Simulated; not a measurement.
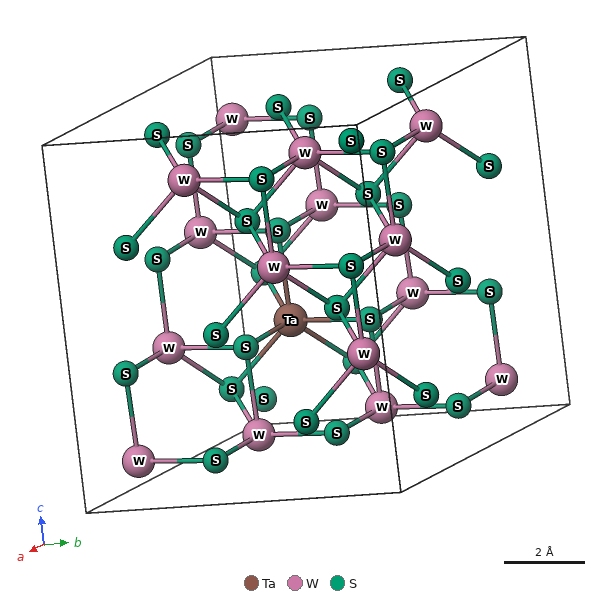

The image is a ball-and-stick drawing of a crystal, viewed slightly off an axis. The supercell is drawn as a box. The host is WS2, in a cell of 48 sites, and the cell carries a charge of +1.

### Which defect is modelled here, and what are its neighbours?

Tantalum on a tungsten site (a substitutional impurity). It is bonded to six S in a trigonal prismatic arrangement at about 2.5 Å. Some metal-metal contacts may not be counted.

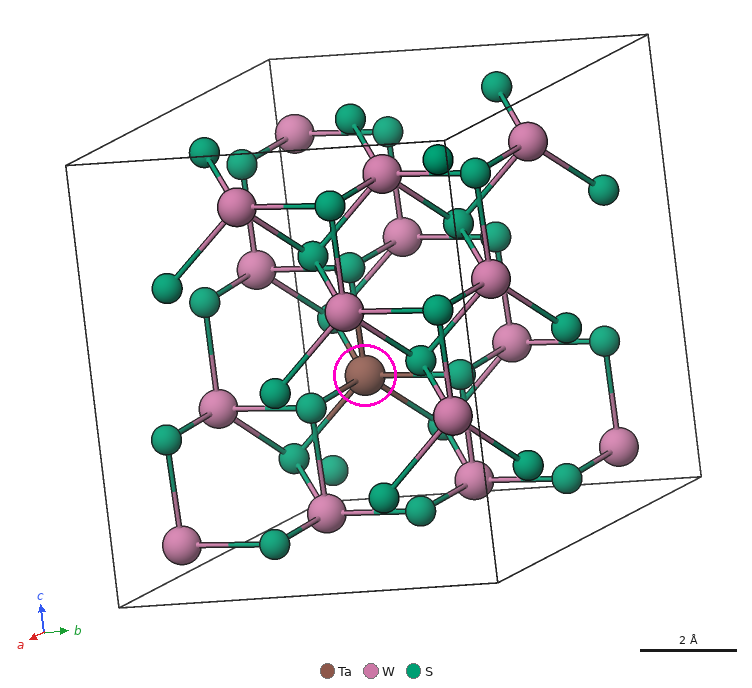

The same cell with a ring at the defect's site.

The atoms were relaxed in the host's cell with the program, DFT PBE, scalar-relativistic, plane waves, PAW.

Cost: a run of the PBE relaxation behind this (48 atoms in its input) took 47 s (wall time) on 4 threads of Intel Xeon Platinum 8559C (Emerald Rapids), with a peak memory of 2.8 GiB. The machine was shared, and the program was a development build.
